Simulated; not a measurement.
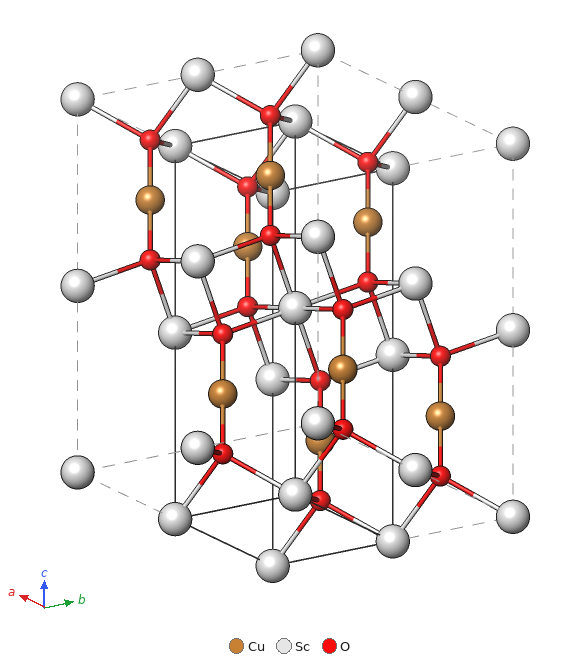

Crystal structure, ball-and-stick style, seen from a general direction. The conventional unit cell (solid box) is repeated to 2×2×1 cells. Cell: a = 3.219 Å, b = 3.219 Å, c = 11.419 Å, α = 90.00°, β = 90.00°, γ = 120.00°.

Composition: ScCuO₂. Symmetry: P6_3/mmc (No. 194), primitive hexagonal lattice. Among the common structure types it is delafossite (2H) type. One cell contains 2 Sc, 2 Cu, 4 O, 8 atoms in all. The coordination shell of Cu holds two O in a linear arrangement at about 1.8 Å. Each Sc has six O in a distorted octahedral arrangement at about 2.1 Å. The O atoms are each bonded to three Sc and one Cu in a distorted tetrahedral arrangement (about 2.1 Å to Sc, 1.8 Å to Cu). The bonds build a three-dimensional framework.

The geometry is that of a measured structure from the Crystallography Open Database, scaled to 100.3 % of the listed volume, without relaxation. It was run through an electronic-structure code as a DFT input.

Timing: the run behind this (8 atoms in its input) took 4.7 min of wall time on one thread (processor not recorded). The program was a development build.
